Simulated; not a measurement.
# Run report: Al16Ga16N31 (charge +2), single-point calculation (part 3 of 3)

The same run, continued: Al16Ga16N31 (defect cell, 63 atoms in the cell, total charge +2); DFT PBE, scalar-relativistic, plane waves, PAW, spin-polarised; cutoff 420 eV, 2×2×2 k-mesh, Gaussian smearing of 0.05 eV, collinear spins. The structure derives from a Materials Project entry.

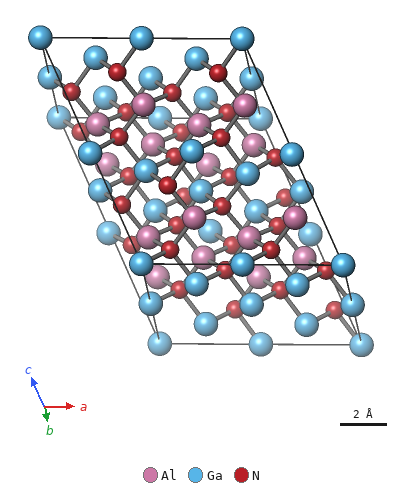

Fig. 1: The input geometry (ball-and-stick view of the cell of the calculation, seen at an oblique angle). An atom can appear more than once, as a periodic image.

Output, continued:
```
  k-point 7 ↓: bands = ["-6.6888", "-6.6615", "-6.6028", "-6.4712", "-6.4634", "-6.4569", "-6.2883", "-6.2872", "-6.0544", "-6.0219", ... 58 levels left out ..., "-4.5263", "-4.5164", "-4.5108", "-4.5096", "-4.5058", "-4.5052", "-4.4980", "-4.4942", "-4.4911", "-4.4893", "-4.4795", "-4.4768", "-4.4691", "-4.4658", "-4.4448", "-4.4425", "-4.4307", "-4.4214", "-4.4046", "-4.3748", "-3.9886", "-3.9648", "-3.8539", "-3.7749", "-3.7001", "-3.6457", "-3.6386", "-3.6259", "-3.6012",
      "-3.5962", "-3.5794", "-3.5603", "-3.5259", "-3.5233", "-3.5117", "-3.4859", "-3.4362", "-3.4231", "-3.3968", "-3.3177", "-3.3096", "-3.2902", "-3.2599", "1.8463", "2.2208", "2.3054", "2.6481", "2.6706", "2.6799", "2.7760", "2.8964", "2.9100", "2.9412", "2.9446", "2.9812", "3.0070", "3.1021", "3.1464", "3.1980", "3.2391", "3.2434", "3.2561", "3.3876", "3.4114", "3.4647", "3.6387", "3.8170", "3.8281", "3.9421",
      "4.3625", "4.3732", "4.4492", "4.7316", "4.7802", "4.7939", "5.2455", "5.4842", "5.5027", "5.5388", "5.5391", "5.5851", "5.5899", "5.5966", "5.6128", "5.6450", "5.6541", "5.6659", "5.6758", "5.7165", "5.7330", "5.7532", "5.7584", "5.8016", "5.8416", "5.9772", "6.0373", "6.0759", "6.2367", "6.3028", "6.3075", "6.3736", "6.4674", "6.5666", "6.5671", "6.5816", "6.6894", "6.6974", "6.7122", "6.7378",
      "6.7534", "6.8365", "6.8450", "6.8481", "6.8599", "6.8849", "6.9092", "6.9138", "7.0223", "7.0489", "7.0508", "7.1181", "7.1561", "7.3672", "7.3907", "7.4085", "7.5266", "7.6866", "7.7234", "7.7527", "7.7720", "7.8668", "7.8813", "7.9021", "7.9596", "7.9681", "8.0854", "8.1594", "10.8325", "11.4128", "11.6272", "13.1709", "13.3866", "13.3945", "13.3954", "13.4596", "13.4925", "13.5055", "13.5756", "13.6787",
      "13.7070", "13.7161", "13.8403", "13.8875", "13.9302", "13.9774", "13.9875", "13.9899", "14.0887", "14.1343", "14.1402", "14.1682", "14.2359", "14.2991", "14.6271", "14.6573", "14.8203", "15.0310", "15.2018", "15.2193", "15.5052", "15.5322", "15.5342", "15.6750", "15.8905", "15.9199", "15.9895", "16.3516", "16.4060", "16.5866", "16.6472", "16.7250", "16.8207", "16.8243", "16.8342", "16.9821", "16.9889", "17.2738", "17.3691", "17.5129",
      "17.7552", "17.7875", "17.7978", "17.8608", "17.8690", "17.9176", "18.0380", "18.2707", "18.4193", "18.5617", "18.5670"]
--- Löwdin populations: 63 sites ---
  site symbol       q [e]    m [muB]
     0     Al      2.0187     0.0000
     1     Al      1.8748     0.0000
     2     Al      1.8733     0.0000
     3     Al      1.8736     0.0000
     4     Al      1.8737     0.0000
     5     Al      1.8744     0.0000
     6     Al      1.8738     0.0000
     7     Al      1.8743     0.0000
     8     Al      1.8730     0.0000
     9     Al      2.0189     0.0000
    10     Al      1.8749     0.0000
    11     Al      1.8715     0.0000
    12     Al      1.8730     0.0000
    13     Al      1.8715     0.0000
    14     Al      1.8736     0.0000
    15     Al      1.8733     0.0000
    16     Ga     12.2388     0.0000
    17     Ga     12.4373     0.0000
    18     Ga     12.2482     0.0000
    19     Ga     12.2429     0.0000
    20     Ga     12.4356    -0.0000
    21     Ga     12.2432     0.0000
    22     Ga     12.2474     0.0000
    23     Ga     12.2382     0.0000
    24     Ga     12.2357    -0.0000
    25     Ga     12.2428     0.0000
    26     Ga     12.2476     0.0000
    27     Ga     12.2382     0.0000
    28     Ga     12.2482     0.0000
    29     Ga     12.2433     0.0000
    30     Ga     12.2389     0.0000
    31     Ga     12.2358    -0.0000
    32      N      5.8413    -0.0000
    33      N      5.8324    -0.0000
    34      N      5.8437    -0.0000
    35      N      5.8443    -0.0000
    36      N      5.8349    -0.0000
    37      N      5.8443    -0.0000
    38      N      5.8437    -0.0000
    39      N      5.8453     0.0000
    40      N      5.8420    -0.0000
    41      N      5.8412    -0.0000
    42      N      5.8421    -0.0000
    43      N      5.8455     0.0000
    44      N      5.8450     0.0000
    45      N      5.8349    -0.0000
    46      N      5.8322    -0.0000
    47      N      5.8293    -0.0000
    48      N      5.8285    -0.0000
    49      N      5.8429    -0.0000
    50      N      5.8384    -0.0000
    51      N      5.8366    -0.0000
    52      N      5.8447    -0.0000
    53      N      5.8386    -0.0000
    54      N      5.8293    -0.0000
    55      N      5.8285    -0.0000
    56      N      5.8429    -0.0000
    57      N      5.8445    -0.0000
    58      N      5.8429    -0.0000
    59      N      5.8362    -0.0000
    60      N      5.8428    -0.0000
    61      N      5.8446    -0.0000
    62      N      5.8446    -0.0000
  spilling = 0.003529 (of n_electrons = 409.000000)
--- Bader charges: 63 sites ---
  site symbol  charge [e]  shift [e]    m [muB]
     0     Al      2.1238     0.0015     0.0000
     1     Al      2.4350     0.0013     0.0000
     2     Al      2.4339     0.0013     0.0000
     3     Al      2.4354     0.0013     0.0000
     4     Al      2.4335     0.0013     0.0000
     5     Al      2.4353     0.0013     0.0000
     6     Al      2.4335     0.0013     0.0000
     7     Al      2.4353     0.0013     0.0000
     8     Al      2.4358     0.0013     0.0000
     9     Al      2.1239     0.0015     0.0000
    10     Al      2.4350     0.0013     0.0000
    11     Al      2.4343     0.0013     0.0000
    12     Al      2.4358     0.0013     0.0000
    13     Al      2.4343     0.0013     0.0000
    14     Al      2.4354     0.0013     0.0000
    15     Al      2.4340     0.0013     0.0000
    16     Ga      1.5536     0.0116     0.0000
    17     Ga      1.0394     0.0078     0.0000
    18     Ga      1.5499     0.0118     0.0000
    19     Ga      1.5567     0.0118     0.0000
    20     Ga      1.0481     0.0078     0.0000
    21     Ga      1.5529     0.0117     0.0000
    22     Ga      1.5509     0.0118     0.0000
    23     Ga      1.5547     0.0117     0.0000
    24     Ga      1.5624     0.0121     0.0000
    25     Ga      1.5569     0.0118     0.0000
    26     Ga      1.5508     0.0118     0.0000
    27     Ga      1.5549     0.0117     0.0000
    28     Ga      1.5498     0.0118     0.0000
    29     Ga      1.5527     0.0117     0.0000
    30     Ga      1.5534     0.0116     0.0000
    31     Ga      1.5624     0.0121     0.0000
    32      N     -1.9403     0.0053     0.0000
    33      N     -1.9197     0.0053     0.0000
    34      N     -1.9451     0.0053     0.0000
    35      N     -1.9435     0.0052     0.0000
    36      N     -1.9308     0.0052     0.0000
    37      N     -1.9439     0.0052     0.0000
    38      N     -1.9449     0.0053     0.0000
    39      N     -1.9443     0.0054     0.0000
    40      N     -1.9577     0.0051     0.0000
    41      N     -1.9402     0.0053     0.0000
    42      N     -1.9578     0.0050     0.0000
    43      N     -1.9468     0.0053     0.0000
    44      N     -1.9452     0.0053     0.0000
    45      N     -1.9313     0.0052     0.0000
    46      N     -1.9196     0.0053     0.0000
    47      N     -1.9189     0.0048     0.0000
    48      N     -1.9199     0.0048     0.0000
    49      N     -1.9445     0.0052     0.0000
    50      N     -1.9609     0.0050     0.0000
    51      N     -1.9582     0.0049     0.0000
    52      N     -1.9449     0.0052     0.0000
    53      N     -1.9611     0.0050     0.0000
    54      N     -1.9189     0.0048     0.0000
    55      N     -1.9200     0.0048     0.0000
    56      N     -1.9444     0.0052     0.0000
    57      N     -1.9448     0.0052     0.0000
    58      N     -1.9446     0.0052     0.0000
    59      N     -1.9576     0.0049     0.0000
    60      N     -1.9443     0.0052     0.0000
    61      N     -1.9449     0.0052     0.0000
    62      N     -1.9449     0.0052     0.0000
  estimated error of the sums over rays = 6.0e-4 e
```

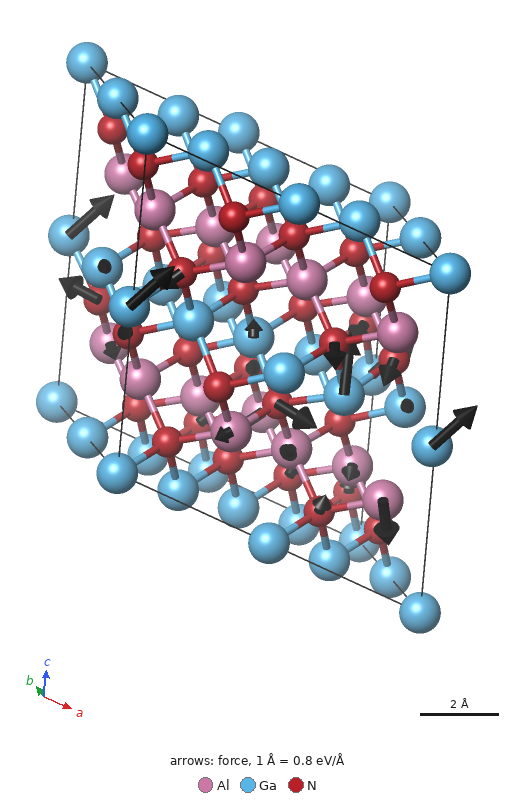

Fig. 2: Forces on the atoms as black arrows (ball-and-stick view of the cell of the calculation, seen slightly off an axis); the smallest are left out. The largest act on Ga18, Ga21 (1.31 eV/Å); Al1, Al10 (1.22 eV/Å); N34 (1.10 eV/Å); N47 (1.09 eV/Å), among others. Atoms are counted from 1 in the order of the input and aren't labelled in the picture. The geometry is not a stationary point of this energy.

The run was set up as follows.

Input file:
```yaml
crystal:
  lattice:
    - [-6.281754, -6.281754, 0.0]
    - [6.281754, -6.281754, 0.0]
    - [0.0, 6.281754, 8.847676]
  atoms:
    - { symbol: Al, position: [0.876696113, 0.1286332244, 0.2542848896], spin: 0.2 }
    - { symbol: Al, position: [0.8753801912, 0.1254884985, 0.7490074192] }
    - { symbol: Al, position: [0.8747746508, 0.6237242122, 0.7497717835] }
    - { symbol: Al, position: [0.3754144546, 0.1258903132, 0.2511367849] }
    - { symbol: Al, position: [0.6259373939, 0.374796388, 0.7491495556] }
    - { symbol: Al, position: [0.8758789944, 0.625058769, 0.2509537287] }
    - { symbol: Al, position: [0.372956332, 0.1242941222, 0.749094389] }
    - { symbol: Al, position: [0.624913208, 0.3757888593, 0.250955098] }
    - { symbol: Al, position: [0.3747992561, 0.6248259037, 0.7502393736] }
    - { symbol: Al, position: [0.6277001777, 0.8754807203, 0.2543350747], spin: 0.2 }
    - { symbol: Al, position: [0.1234225364, 0.3734672759, 0.7489872165] }
    - { symbol: Al, position: [0.3750744143, 0.6253108007, 0.2503921121] }
    - { symbol: Al, position: [0.6252085304, 0.8753826011, 0.7502258056] }
    - { symbol: Al, position: [0.1251850448, 0.3750618285, 0.2503109374] }
    - { symbol: Al, position: [0.1254891725, 0.875311262, 0.2510898059] }
    - { symbol: Al, position: [0.1248569367, 0.87595565, 0.7497309277] }
    - { symbol: Ga, position: [-0.0009539968, 0.0001730263, 2.48993e-05] }
    - { symbol: Ga, position: [-0.0104613997, -0.0038076704, 0.4876953364], spin: 0.2 }
    - { symbol: Ga, position: [-0.0003932294, 0.5007191783, 0.5012517022] }
    - { symbol: Ga, position: [0.5002092922, -0.0003354404, -4.2614e-05] }
    - { symbol: Ga, position: [0.7476458733, 0.2416258272, 0.487732451], spin: 0.2 }
    - { symbol: Ga, position: [0.0005466559, 0.500277016, 0.0007035925] }
    - { symbol: Ga, position: [0.5005142354, 0.0017086425, 0.5011207828] }
    - { symbol: Ga, position: [0.749648229, 0.2493654834, -0.0006084982] }
    - { symbol: Ga, position: [0.4996258311, 0.5013036732, 0.501183337] }
    - { symbol: Ga, position: [0.749504645, 0.7502347218, -9.90113e-05] }
    - { symbol: Ga, position: [0.2504251706, 0.2493740466, 0.5011399603] }
    - { symbol: Ga, position: [0.4994603812, 0.5000006096, -0.0006285469] }
    - { symbol: Ga, position: [0.7515250766, 0.7504018235, 0.5013188936] }
    - { symbol: Ga, position: [0.2500579741, 0.250431783, 0.0006756096] }
    - { symbol: Ga, position: [0.2509567598, 0.7500051845, 0.0001956234] }
    - { symbol: Ga, position: [0.2511439177, 0.7498834475, 0.5011014624] }
    - { symbol: "N", position: [0.8095515064, 0.0597172849, 0.8686616598] }
    - { symbol: "N", position: [0.5548178195, 0.3131691403, 0.3680690163] }
    - { symbol: "N", position: [0.8100308535, 0.5601476661, 0.8702102294] }
    - { symbol: "N", position: [0.3096470994, 0.0597405446, 0.3694368877] }
    - { symbol: "N", position: [0.5589810352, 0.309114255, 0.8682465343] }
    - { symbol: "N", position: [0.8096529909, 0.5596665352, 0.3694621985] }
    - { symbol: "N", position: [0.3100133453, 0.0599926216, 0.8701924301] }
    - { symbol: "N", position: [0.559463115, 0.8095710637, 0.8691689107] }
    - { symbol: "N", position: [0.0604790599, 0.3105272022, 0.3712515717] }
    - { symbol: "N", position: [0.3088832925, 0.5589952659, 0.8687183376] }
    - { symbol: "N", position: [0.560746604, 0.810724, 0.371263001] }
    - { symbol: "N", position: [0.0599355372, 0.3100127404, 0.8700311016] }
    - { symbol: "N", position: [0.3095837081, 0.5597415747, 0.3693867754] }
    - { symbol: "N", position: [0.0596983674, 0.8097264486, 0.8694706645] }
    - { symbol: "N", position: [0.0628865516, 0.8050279074, 0.3680319646] }
    - { symbol: "N", position: [0.9387457648, 0.4382075944, 0.6296895262] }
    - { symbol: "N", position: [0.6918316267, 0.1907938834, 0.6287586882] }
    - { symbol: "N", position: [0.9397089003, 0.4395188205, 0.1306883501] }
    - { symbol: "N", position: [0.690912322, 0.1896807086, 0.1323962494] }
    - { symbol: "N", position: [0.9388234528, 0.9420170775, 0.1335200793] }
    - { symbol: "N", position: [0.4404692171, 0.4404806412, 0.6315949569] }
    - { symbol: "N", position: [0.6912922067, 0.6925621212, 0.132325842] }
    - { symbol: "N", position: [0.9407418946, 0.9414297622, 0.629757132] }
    - { symbol: "N", position: [0.1866430191, 0.1878637125, 0.6287133691] }
    - { symbol: "N", position: [0.4408568319, 0.4412018919, 0.1307400046] }
    - { symbol: "N", position: [0.6910037088, 0.6909238552, 0.6318400649] }
    - { symbol: "N", position: [0.1897093182, 0.1895446669, 0.1308472908] }
    - { symbol: "N", position: [0.4447862837, 0.9415642847, 0.1337692452] }
    - { symbol: "N", position: [0.1910518939, 0.6913069841, 0.1309202839] }
    - { symbol: "N", position: [0.4408758899, 0.9410228224, 0.6315313292] }
    - { symbol: "N", position: [0.1905887645, 0.6907968621, 0.6317563698] }
magnetization:
  spin_polarized: true
total_charge: 2
basis:
  ecutwfc: 420
  fft_grid_basis: typed
kpoints:
  mp_grid: { grid: [2, 2, 2] }
hamiltonian:
  xc: pbe
  pseudopotentials: { kind: paw }
scf:
  occupations: { method: gaussian, width: 0.05 }
output:
  forces: true
  stress: false
  eigenvalues: true
  bader: true
  write_density: true
  volumetric_format: npy
  populations: true
```

Command:
```bash
dft run input.yaml --threads 8 --pin off --max-ram 16384MiB --backend cpu --events-out ev --progress --plain --runs-dir out
```

Results in brief:

- outcome: converged
- electrons treated: 409
- free energy: −81104.1240 eV
- Fermi energy: 8.160 eV
- gap on the k-point mesh: none (metallic)
- net moment of the cell: 0.00 μB
- integrated absolute moment: 0.00 μB
- largest force (length of the vector): 1.308 eV/Å
- hardware: 8 threads of Arm Neoverse N1, 98 GiB of memory available, shared host
- wall time: 4.6 min (CPU time 36 min)
- peak memory: 7.2 GiB

Warnings of the run: starting moments were lost or changed. The cell is charged and computed with a neutralising background, so its energy and pressure depend on the cell and aren't those of a real crystal.
